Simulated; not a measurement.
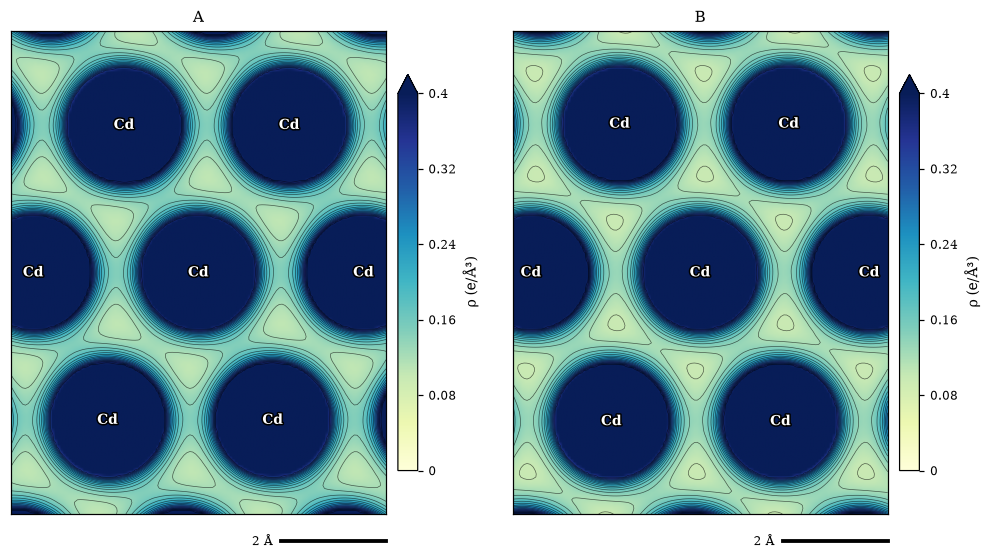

Cd. The valence charge density (pseudo) of two cells that differ in size and shape, on the (010) plane of each (indices in the axes of the calculation cell), at one length scale and on one colour scale; one has 22.9 and the other 24.1 Å³ an atom.

Theory: DFT PBE, scalar-relativistic, plane waves, PAW.

Question: Which is the denser cell? Describe the effect of the change.

Answer: Panel A is the smaller cell, by 5 % in volume. From the larger cell to the smaller, the shortest Cd–Cd contact goes from 3.22 to 3.14 Å, and the density at its midpoint from 0.13 to 0.15 e/Å³; the pressure goes from −1.8 to 0.2 GPa.

Run times: of two timed runs behind this (PBE single point), the shorter took 3.8 s of wall time and the longer 4.2 s, on one thread (processor not recorded). The program was a development build.
